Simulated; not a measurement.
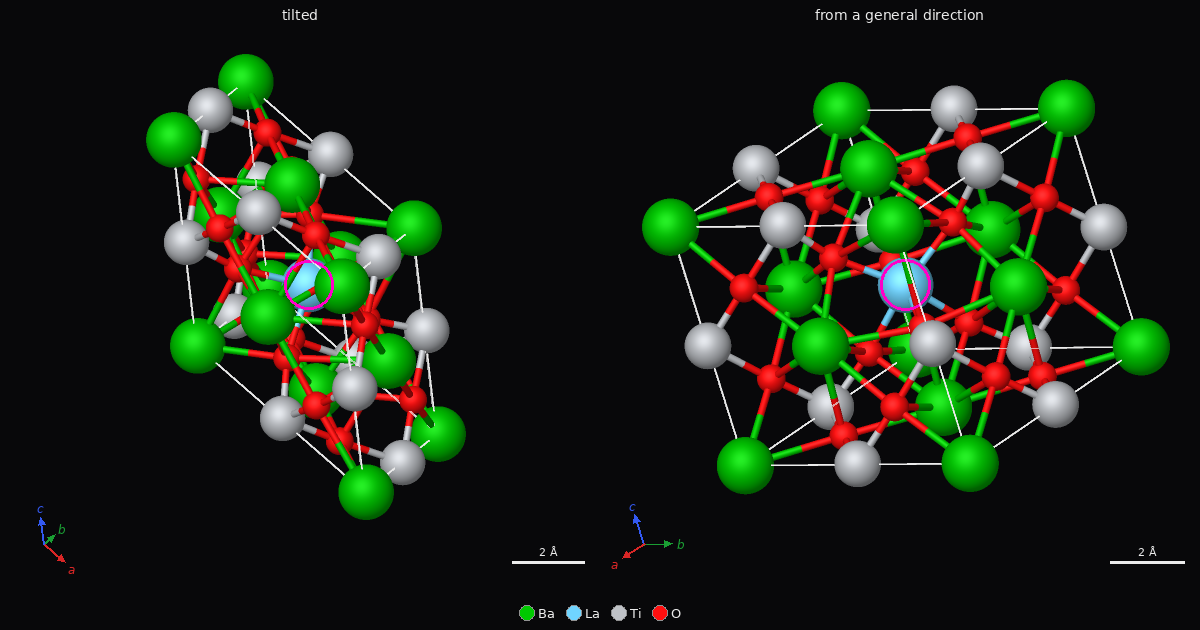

The crystal in a ball-and-stick representation, seen slightly off an axis and from a general direction. The parallelepiped is the supercell. The host is BaTiO3, in a cell of 20 sites, and the cell is neutral. A ring marks the defect's site.

Question: How does this supercell depart from the perfect host?

Answer: Lanthanum on a titanium site (a substitutional impurity). It is bonded to six O in a distorted octahedral arrangement at about 2.1 to 2.2 Å.

The atoms were relaxed in the host's cell with the program, DFT PBEsol+U, scalar-relativistic, plane waves, PAW.

The PBEsol+U relaxation behind this (20 atoms in its input) took 83 s of wall time on 8 threads of Arm Neoverse V1, with a peak memory of 1.4 GiB. The machine was shared, so the time is rough. The program was a development build.
